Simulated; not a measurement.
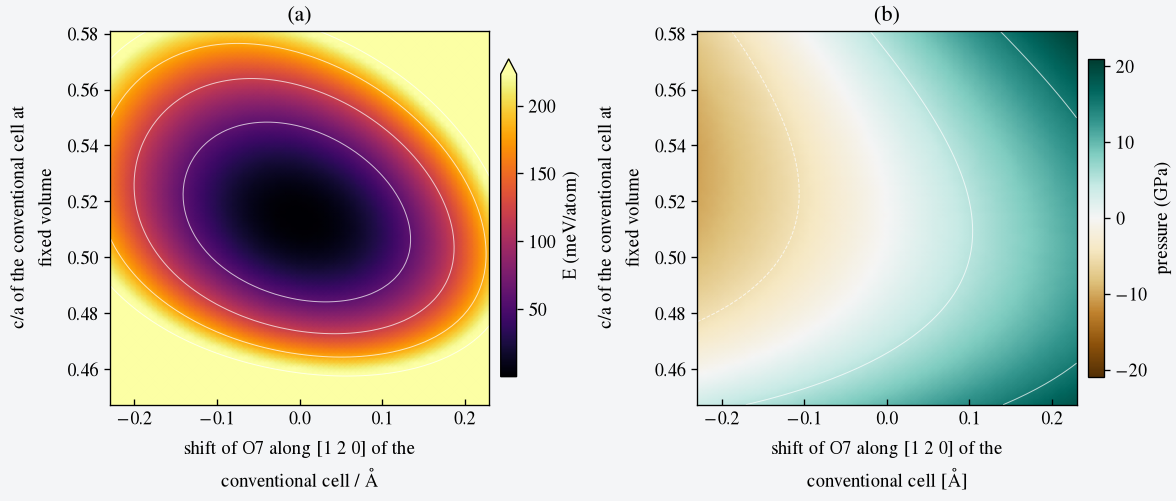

WO₃ (P6/mmm, No. 191; 12 atoms in the cell). The energy is mapped over a free internal coordinate and the cell. The first coordinate is: shift of O7 along [1 2 0] of the conventional cell, Cartesian (0 1 0), its symmetry partners moved as symmetry demands (measured in the relaxed cell); the second: c/a of the conventional cell at fixed volume. Nothing is relaxed (all other coordinates fixed). The scan uses a 9 × 9 grid. Points are written as (first, second). Energies: meV/atom, counted from the lowest grid point. Computed with DFT PBE, scalar-relativistic, plane waves, PAW. Settings: cutoff 520 eV, k-mesh 6×6×8 in the order of the run's cell vectors, gaussian smearing 0.05 eV, no spin polarisation.

Panel (a) is the energy; panel (b) is the computed pressure, in GPa.

The picture shows a smooth colour map with a few white contour lines, one colour for all values above the top of the scale. Between grid points the surface is interpolated.

> How does the pressure vary over the map, and what is it at the lowest grid point?

It runs from −10.3 GPa at (−0.230 Å, 0.531) to 20.9 GPa at (0.230 Å, 0.581). At the lowest grid point, (0.000 Å, 0.514), it is 0.0 GPa.

PAW datasets: the set soft_1.

Time and hardware: the run behind this (12 atoms in its input) needed 13 min of wall time on 4 threads of Arm Neoverse V2. Command: `dft run input.yaml --threads 4 --pin off --max-ram 8192MiB --backend cpu --events-out ev --progress --plain --runs-dir out`. The host was shared with other jobs. The program was a development build.
